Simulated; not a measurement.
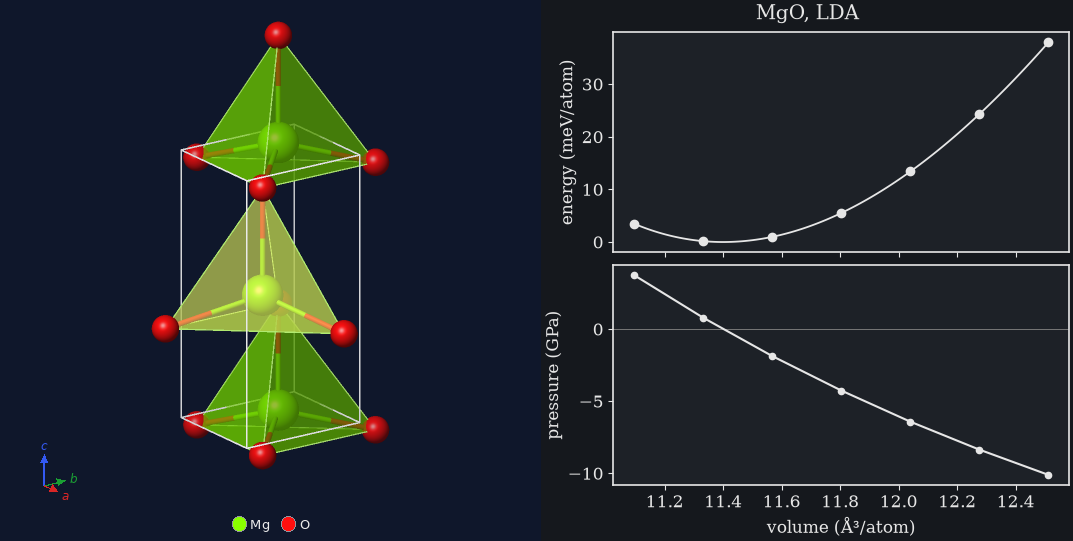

Calculation: plane-wave DFT, no spin polarisation; energies at scaled volumes of the given cell, shape and fractions fixed, counted from the fit's minimum, third-order Birch-Murnaghan fit. Level: LDA.

k mesh 9×9×6; occupations Fermi–Dirac; smearing width 0.05 eV; potentials built-in PAW; wave cutoff 420 eV; density cutoff 1680 eV.

Structure:
```xyz
4
Lattice="3.3078 0.0000 0.0000 -1.6539 2.8646 0.0000 0.0000 0.0000 4.9829" Properties=species:S:1:pos:R:3 pbc="T T T"
Mg    1.6539    0.9549    2.5022
Mg    0.0000    1.9098    0.0108
O     1.6539    0.9549    4.4968
O     0.0000    1.9098    2.0053
```

Energy and pressure against volume for MgO, space group P6_3mc (No. 186). The conventional cell is drawn beside the plot.

A third-order Birch–Murnaghan fit gives V0 = 11.40 Å³/atom, B0 = 131 GPa and B′ = 4.0. The energy is 3.48 meV/atom at volume 11.10 Å³/atom and 37.94 meV/atom at 12.51 Å³/atom; the lowest computed point is at volume 11.33 Å³/atom (0.17 meV/atom), in a single well. The pressure falls from 3.74 GPa at volume 11.10 Å³/atom to −10.11 GPa at 12.51 Å³/atom, and changes sign near 11.40 Å³/atom.

Keep in mind: the atomic fractions, and in a volume scan the shape, are frozen while scaling, which makes layered, chain and framework solids too stiff.

Timing: a run of the LDA equation of state behind this (4 atoms in its input) took 18 s of wall time on one thread of Intel Xeon at 2.3 GHz. The host was shared, and the program was a development build.
